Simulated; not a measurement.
A series of calculations on MnAu

**1. Relaxation**

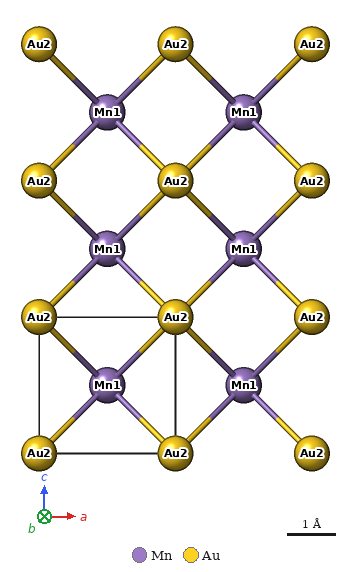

Starting structure of solid MnAu (set up in Pm-3m). The picture is a ball-and-stick view of the cell of the calculation, repeated 2 × 1 × 3 with one cell outlined, seen along the b axis.

Case: relaxed at 90 GPa.

These are results of an electronic-structure code, DFT PBEsol, scalar-relativistic, plane waves, PAW, not measurements.

The input:
```yaml
crystal:
  lattice:
    - [2.8583812218, 0.0, 0.0]
    - [0.0, 2.8583812218, 0.0]
    - [0.0, 0.0, 2.8583812218]
  atoms:
    - { symbol: Mn, position: [0.5, 0.5, 0.5], spin: 3.58 }
    - { symbol: Au, position: [0.0, 0.0, 0.0], spin: 0.19 }
basis:
  ecutwfc: 420
kpoints:
  mp_grid: { grid: [14, 14, 14] }
hamiltonian:
  xc: pbesol
scf:
  occupations: { method: gaussian, width: 0.1 }
output:
  forces: true
  stress: true
  eigenvalues: true
  populations: true
magnetization:
  spin_polarized: true
relax:
  adjacent_minimum: "off"
  f_tol: 0.008
  max_steps: 50
  cell: { stress_tol: 0.08, p_target: 90.0 }
```

Where does the relaxation end?

Answer. No atom moves by more than 0.005 Å relative to the cell. The volume changes by −1.7 %, with a = b = c 2.858 → 2.842 Å (−0.6 %). Near-neighbour distances that change, for instance: Mn1–Au2 2.475 → 2.461 Å. The space group stays Pm-3m (No. 221). Over 2 accepted moves (3 points after the start) the energy rises by 109 meV per atom. With the target pressure of 90 GPa, the enthalpy E + pV changes by −5.5 meV per atom. All forces vanish by symmetry, so only the cell relaxes. Pressure: 81.51 GPa at the start and 89.94 GPa at the end. At 1 point the geometry stayed and the basis and grid were re-selected for the new cell (energy shift of 0.1 meV per atom at most each time).

**2. Relaxation**

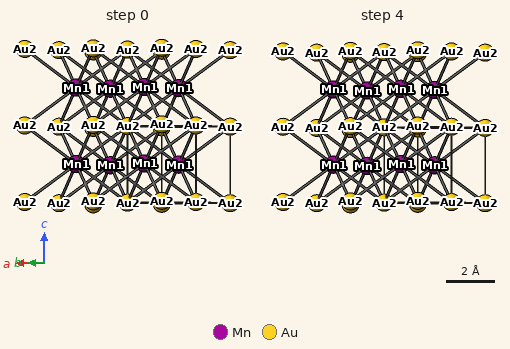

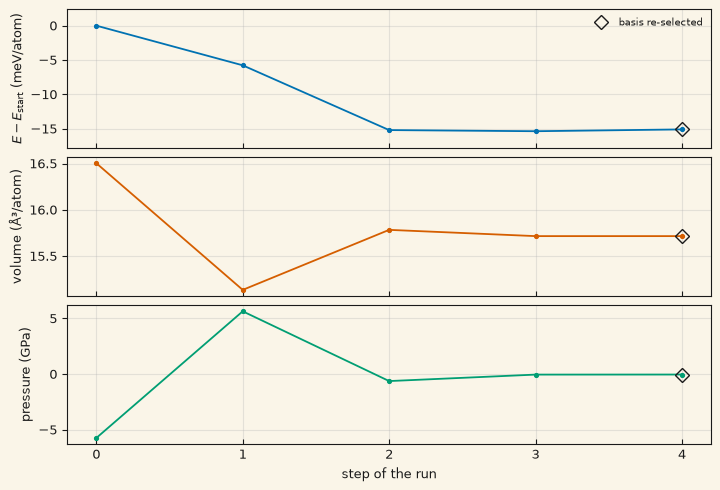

First and last geometry of a relaxation of a crystal of MnAu (set up in Pm-3m), with the history of the run. Style: ball-and-stick. Shown: the cell of the calculation, repeated 2 × 2 × 2 with one cell outlined, from a free direction.

Method: DFT PBEsol, scalar-relativistic, plane waves, PAW. Settings: plane-wave cutoff 420 eV; k-point mesh 14 × 14 × 14; occupations gaussian; smearing width 0.1 eV; collinear spin; cell and atoms relaxed; force threshold 0.005 eV/Å; at most 80 steps.

Did the run converge, and what did it change?

It converged. After 3 accepted moves (4 points after the start) the energy has fallen by 15.1 meV per atom. All forces vanish by symmetry, so only the cell relaxes. The pressure goes from −5.74 to −0.04 GPa. The SCF was repeated once at an unchanged geometry on a basis and grid sized afresh for the cell, which shifted the energy by 0.3 meV per atom at most. The atoms keep their places relative to the cell (all moves are under 0.005 Å). Cell: a = b = c 3.208 → 3.156 Å (−1.6 %). Volume −4.8 %. Among the contacts that change: Mn1–Au2 2.778 → 2.733 Å. The space group stays Pm-3m (No. 221). The run took of the order of 50 core-seconds on a shared host.

**3. A change**

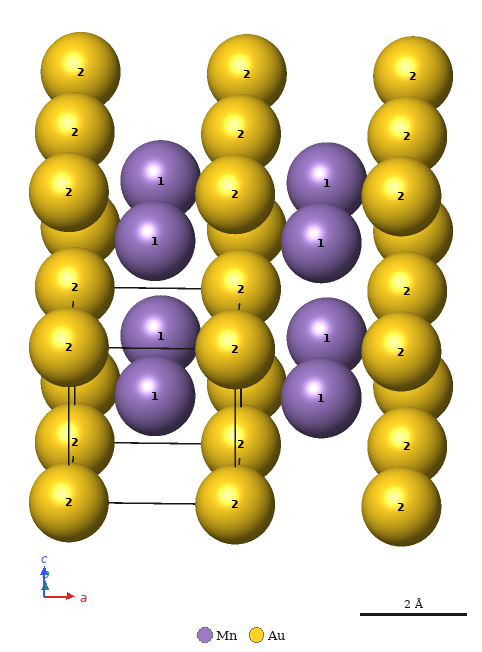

Reference structure: solid MnAu (set up in Pm-3m). A spheres-only model of the cell of the calculation, repeated 2 × 2 × 2 with one cell outlined, seen from a free direction.

Computed with DFT PBEsol, scalar-relativistic, plane waves, PAW. (plane-wave cutoff 420 eV; k-point mesh 14 × 14 × 14; occupations gaussian; smearing width 0.1 eV; collinear spin)

Now this is done to it. The crystal is put under a hydrostatic pressure of 90 GPa. Cell and atoms are relaxed at that pressure.

Q: What does the calculation give for the changed structure?

A: It costs 890 meV per atom. Pressure: 0.0 GPa before, 89.9 GPa after. The absolute magnetisation per cell goes from 4.15 to 3.21 μB (net moment 4.03 and 3.16 μB). The volume changes by −27.0 %, with a = b = c 3.156 → 2.842 Å (−10.0 %). The atoms keep their places relative to the cell (all moves are under 0.005 Å). Among the bonded contacts that change: Au–Mn 2.733 → 2.461 Å. The space group stays Pm-3m (No. 221).

The changed structure in the same view:

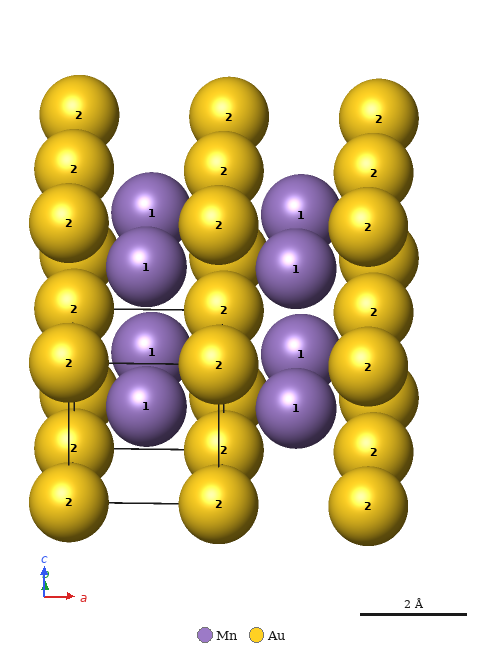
